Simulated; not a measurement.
## Run report: ZrO₂, single-point calculation

System: ZrO₂ (P4₂/nmc, 6 atoms in the cell).
Method: DFT PBE, scalar-relativistic, plane waves, PAW, no spin polarisation.

The structure derives from an entry of the Crystallography Open Database.

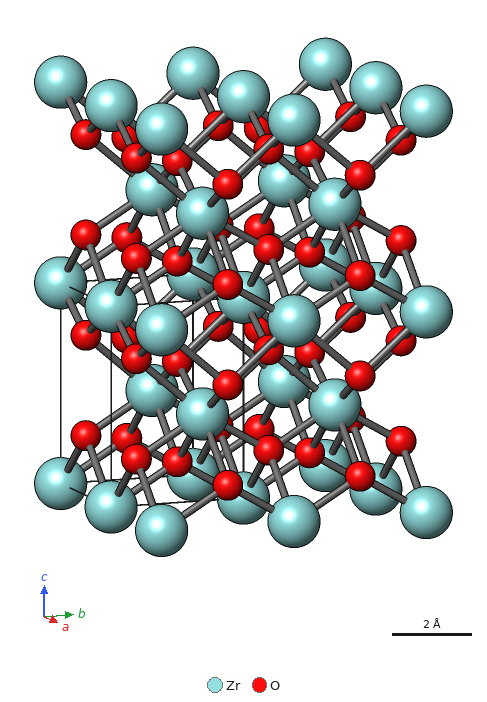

Figure 1. The structure (ball-and-stick view of the cell of the calculation, repeated 2 × 2 × 2, seen slightly off an axis).

### Input
```yaml
crystal:
  lattice:
    - [3.5960994882, 0.0, 0.0]
    - [0.0, 3.5960994882, 0.0]
    - [0.0, 0.0, 5.1769992633]
  atoms:
    - { symbol: Zr, position: [0.0, 0.0, 0.0] }
    - { symbol: Zr, position: [0.5, 0.5, 0.5] }
    - { symbol: O, position: [0.0, 0.5, 0.203] }
    - { symbol: O, position: [0.0, 0.5, 0.703] }
    - { symbol: O, position: [0.5, 0.0, 0.297] }
    - { symbol: O, position: [0.5, 0.0, 0.797] }
basis:
  ecutwfc: 420
  ecutrho_ratio: 4
kpoints:
  mp_grid: { grid: [8, 8, 6] }
hamiltonian:
  xc: pbe
scf:
  occupations: { method: gaussian, width: 0.05 }
output:
  forces: true
  stress: true
  eigenvalues: true
  eigenstates:
    kpoints:
      - [0.182490143, 0.240062444, -0.000484092]
      - [0.189358187, 0.240062444, -0.000484092]
      - [0.175622099, 0.240062444, -0.000484092]
      - [0.182490143, 0.246930488, -0.000484092]
      - [0.182490143, 0.2331944, -0.000484092]
      - [0.182490143, 0.240062444, 0.009403248]
      - [0.182490143, 0.240062444, -0.010371432]
      - [0.187346583, 0.244918884, -0.000484092]
      - [0.177633702, 0.235206003, -0.000484092]
      - [0.187346583, 0.240062444, 0.006507313]
      - [0.177633702, 0.240062444, -0.007475498]
      - [0.182490143, 0.244918884, 0.006507313]
      - [0.182490143, 0.235206003, -0.007475498]
      - [0.18645541, 0.244027711, 0.005224366]
      - [0.178524876, 0.236097177, -0.006192551]
      - [0.0, 0.0, 0.0]
      - [0.006868044, 0.0, 0.0]
      - [-0.006868044, 0.0, 0.0]
      - [0.0, 0.006868044, 0.0]
      - [0.0, -0.006868044, 0.0]
      - [0.0, 0.0, 0.00988734]
      - [0.0, 0.0, -0.00988734]
      - [0.004856441, 0.004856441, 0.0]
      - [-0.004856441, -0.004856441, 0.0]
      - [0.004856441, 0.0, 0.006991405]
      - [-0.004856441, 0.0, -0.006991405]
      - [0.0, 0.004856441, 0.006991405]
      - [0.0, -0.004856441, -0.006991405]
      - [0.003965267, 0.003965267, 0.005708459]
      - [-0.003965267, -0.003965267, -0.005708459]
    de_dk: true
    e_range: [-2.604599609846, 2.609515339713]
```

Run as:
```bash
dft run input.yaml --threads 8 --pin off --max-ram 15360MiB --backend cpu --events-out ev --progress --plain --runs-dir out
```

### What the program printed
```
Engine: dft, x86_64-unknown-linux-gnu
Pseudopotentials: kind: paw
Pseudopotential: Zr, paw, valence charge 12, recommended cutoff 420 eV (normal), Zr.paw
Pseudopotential: O, paw, valence charge 6, recommended cutoff 420 eV (normal), O.paw
Functional definition: PBE
  parameter kappa = 0.804
  parameter beta = 0.06672455060314922
  exchange = pbe_x(kappa = kappa, mu = beta*pi^2/3)
  correlation = pbe_c(beta = beta)
Crystal: 6 atoms, lattice volume = 66.949 Å³
Basis set: ecut = 420 eV, 1297 PW (Γ), exchange–correlation on 50×50×72 points (8 copies of the dense FFT grid, shifted against one another)
Bands: 30, of which v1, the nominal top of the filled ones, is band 24 counted from 1 (23 counted from 0)
Symmetry: 16 space group operations
Space group: P42/nmc (ITA 137), of the structure as read, at distance tolerance 4.1e-5 Å
k-points: 60 of 384
Non-local potential: Zr, projectors of the file, l = 0: 3, l = 1: 2, l = 2: 2, l = 3: 2
Non-local potential: O, projectors of the file, l = 0: 2, l = 1: 2, l = 2: 1
PAW form: soft (Blöchl's): semilocal exchange-correlation on the pseudo side does not see the compensation charge
PAW one-centre angular grid: Zr, 590 points (default); XC on 64 Gauss nodes
PAW one-centre angular grid: O, 110 points (default); XC on 64 Gauss nodes
Initial density: superposition of atomic densities (neutral atoms: chi_scale 0, normalization atom), corrected by the library's trained network
Initial wavefunctions: pseudopotential atomic-orbital guess
Functional: x = pbe(κ = 0.804, μ = 0.2195149727645171), c = pbe(β = 0.06672455060314922)
SCF iter   1: F=—  HF=-10647.804065 eV  |F-HF|=—  |Δ(HF+E_count)|=         —  Δρ=3.23e-3  dr2=1.54e-3  ethr=1.77e-3  ⟨swp⟩=4.9  Hψ=7395  notcnv=0
preconditioner: auto → Resta (q_TF=auto, 2.581 Å⁻¹)  ε∞=4.2  [insulator: Δε(μ)=4.025 eV  Ē_g=16.761 eV  σ=0.050 eV  W_gap=1.00  n_scr=20 (ndim 8)  ℏωp=30.1 eV  f_vac=0.019  D(μ)=0.00/eV (n_scr^D=0)  ε∞_Penn≈4.2]
SCF iter   2: F=—  HF=-10647.803911 eV  |F-HF|=—  |Δ(HF+E_count)|=   1.54e-4  Δρ=1.65e-3  dr2=4.17e-4  ethr=3.21e-6  ⟨swp⟩=2.5  Hψ=3375  notcnv=0
SCF iter   3: F=—  HF=-10647.804148 eV  |F-HF|=—  |Δ(HF+E_count)|=   2.37e-4  Δρ=3.03e-4  dr2=3.78e-5  ethr=8.69e-7  ⟨swp⟩=2.0  Hψ=2638  notcnv=0
SCF iter   4: F=—  HF=-10647.804179 eV  |F-HF|=—  |Δ(HF+E_count)|=   3.05e-5  Δρ=8.02e-5  dr2=2.23e-6  ethr=7.88e-8  ⟨swp⟩=2.0  Hψ=2640  notcnv=0
SCF iter   5: F=—  HF=-10647.804179 eV  |F-HF|=—  |Δ(HF+E_count)|=   9.63e-9  Δρ=1.65e-5  dr2=7.73e-8  ethr=4.65e-9  ⟨swp⟩=2.5  Hψ=2890  notcnv=0
SCF iter   6: F=—  HF=-10647.804179 eV  |F-HF|=—  |Δ(HF+E_count)|=   7.75e-8  Δρ=5.79e-6  dr2=1.10e-8  ethr=1.61e-10  ⟨swp⟩=2.4  Hψ=2991  notcnv=0
SCF iter   7: F=—  HF=-10647.804179 eV  |F-HF|=—  |Δ(HF+E_count)|=   1.13e-8  Δρ=8.13e-7  dr2=5.95e-10  ethr=2.29e-11  ⟨swp⟩=2.1  Hψ=2378  notcnv=0
SCF iter   8: F=—  HF=-10647.804179 eV  |F-HF|=—  |Δ(HF+E_count)|=  8.04e-10  Δρ=4.02e-7  dr2=3.92e-11  ethr=1.24e-12  ⟨swp⟩=2.0  Hψ=2494  notcnv=0
SCF iter   9: F=-10647.804179 eV  HF=-10647.804179 eV  |F-HF|=0.00e0  |Δ(HF+E_count)|=  5.46e-11  Δρ=4.45e-8  dr2=4.26e-13  ethr=1.00e-12  ⟨swp⟩=8.9  Hψ=8586  notcnv=0
SCF 1 converged in 9 iterations: F = -10647.804179 eV  dr2 = 4.26e-13
  greatest PAW one-centre occupation: 0.995 electrons in one spin orbital (limit 2), on the Zr atom at site 1 (counted from 0), in its partial waves of l = 0
```

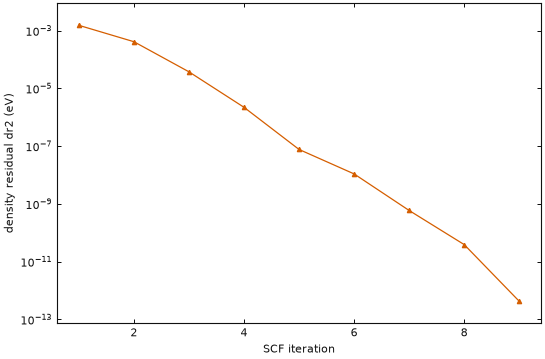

Figure 2. Convergence of the self-consistent field: density residual dr2 against the SCF iteration. The residual falls at every step.

```
NSCF: frozen V_eff on 30 k-points
SCF converged after 9 iterations
Free energy (F): -10647.804179 eV
Harris-Foulkes:  -10647.804179 eV  (|F-HF|=0.00e0)
Internal energy: -10647.804179 eV  (E = F + TS)
E sigma→0 (E₀):  -10647.804179 eV
Fermi energy:    13.324531 eV
--- Per-component energies (eV) ---
  E_band       = -136.134758
  E_kinetic    = 1376.650557
  E_local      = -2327.261353  (includes V_loc(G=0)·N_el)
  E_nonlocal   = 342.946586
  E_hartree    = 768.889281
  E_xc         = -624.170625
  E_vxc        = -765.989892  (∫ρ·V_xc dr)
  E_paw        = -6537.997760  (= ΣΔE_a)
  E_vpaw       = -300.269283  (= ΣTr[D̂ρ^β])
  E_aug_tail   = 0.010059  (compensation charges beyond the density's cutoff)
  E_ewald      = -3646.870924
  E_smearing   = -0.000000  (= −TS)
  E_closure    = -0.000000  (closes the sum)
  Σ components = -10647.804179   (vs F -10647.804179, Δ=0.00e0)
--- Forces (eV/Å), atoms counted from 1 ---
  atom   1  Zr     0.00000000     0.00000000     0.00000000
  atom   2  Zr     0.00000000     0.00000000     0.00000000
  atom   3  O      0.00000000     0.00000000    -0.04082559
  atom   4  O      0.00000000     0.00000000    -0.04082559
  atom   5  O      0.00000000     0.00000000     0.04082559
  atom   6  O      0.00000000     0.00000000     0.04082559
  max |Σ_I F_I| component: 0.00e0 eV/Å
--- Stress (GPa, compression-positive) ---
        4.962635       0.000000       0.000000
        0.000000       4.962635       0.000000
        0.000000       0.000000       5.902491
  P = ⅓ Tr σ = 5.2759 GPa (52.759 kbar)
--- Band table (eV; the first three rows and the last of 60) ---
  k-point 0: bands = ["-36.1032", "-36.0474", "-14.6747", "-14.1250", "-14.1250", "-13.9999", "-13.9690", "-13.9690", "-6.2794", "-5.0435", "-4.3565", "-4.0508", "6.3127", "6.6426", "6.7844", "6.7844", "8.8563", "8.8563", "10.0442", "10.0442", "10.7765", "11.2026", "11.2026", "11.2038", "15.3340", "15.8582", "16.4435", "16.5867", "17.9359", "18.2802"]
  k-point 1: bands = ["-36.0995", "-36.0512", "-14.6351", "-14.1147", "-14.1147", "-14.0519", "-13.9795", "-13.9795", "-6.1578", "-4.9845", "-4.5028", "-4.1221", "6.5434", "6.8633", "6.8633", "6.8996", "8.5432", "8.5432", "10.3065", "10.3065", "10.3315", "10.7946", "11.2245", "11.2245", "15.4051", "15.9661", "16.4772", "16.4860", "18.2925", "18.6620"]
  k-point 2: bands = ["-36.0893", "-36.0614", "-14.5233", "-14.1881", "-14.0866", "-14.0866", "-14.0083", "-14.0083", "-5.8243", "-4.8785", "-4.8180", "-4.3190", "7.0961", "7.0961", "7.1988", "7.6149", "8.0015", "8.0015", "9.3120", "9.8066", "10.6722", "10.6722", "11.2683", "11.2683", "15.6066", "16.2263", "16.2285", "16.5412", "19.0665", "19.5151"]
  k-point 59: bands = ["-36.0416", "-36.0416", "-14.4812", "-14.4812", "-14.4812", "-14.4812", "-14.1438", "-14.1438", "-4.5057", "-4.5057", "-4.5057", "-4.5057", "7.0731", "7.0731", "7.3844", "7.3844", "9.5004", "9.5004", "9.5004", "9.5004", "9.9349", "9.9349", "11.2838", "11.2838", "16.4899", "16.4899", "16.8983", "16.8983", "17.8595", "17.8595"]
```

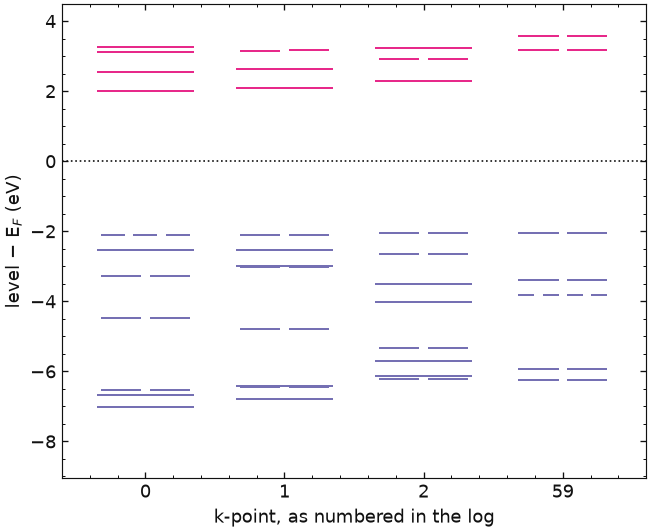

Figure 3. Kohn–Sham levels near the Fermi level (dotted) at the few k-points that the log prints; levels within 0.02 eV of each other stand side by side. Among these points the highest filled and lowest empty levels are 4.05 eV apart; the gap on the full mesh, 4.02 eV, has an edge at a point that isn't printed.

### Summary

| quantity | value |
| --- | --- |
| outcome | converged |
| space group (tolerance 0.01 Å) | P4₂/nmc (137) |
| electrons treated | 48 |
| free energy | −10647.8042 eV |
| Fermi energy | 13.325 eV |
| gap on the k-point mesh | 4.02 eV |
| pressure | 5.28 GPa |
| largest force (length of the vector) | 0.041 eV/Å |
| hardware | 8 threads of Intel Xeon (Granite Rapids), 32 GiB of memory available, shared host |
| wall time | 1 s (CPU time 6.2 s) |
| peak memory | 0.52 GiB |

### Remarks

The cell is under a pressure of 5.3 GPa at this level, so it is not at its equilibrium volume.
